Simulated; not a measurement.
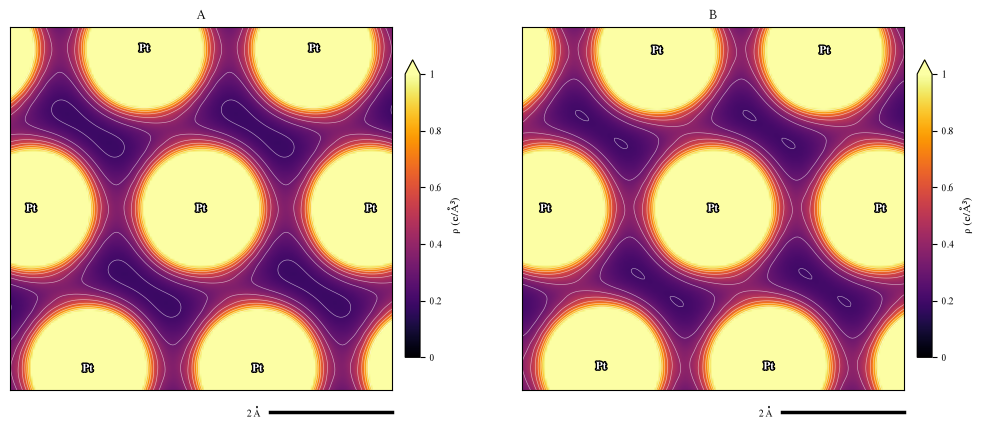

Pt. The valence charge density (pseudo) of two cells that differ in size, on the (100) plane of each (indices in the axes of the calculation cell), at one length scale and on one colour scale: A has 16.5 Å³ an atom and B 15.9.

Theory: Kohn-Sham DFT of a periodic cell, PBE0, built-in PAW.

Question: What does the compression do to the bonding and the properties?

Answer: From the larger cell to the smaller, the shortest Pt–Pt contact goes from 2.78 to 2.74 Å, and the density at its midpoint from 0.36 to 0.38 e/Å³; the pressure goes from −16 to −9 GPa.

Timing: of two timed runs behind this (PBE0 single point), the shorter took 13 s of wall time and the longer 18 s, on 2 threads of Intel Xeon at 2.5 GHz (Skylake/Cascade Lake). Shared hosts; development build.
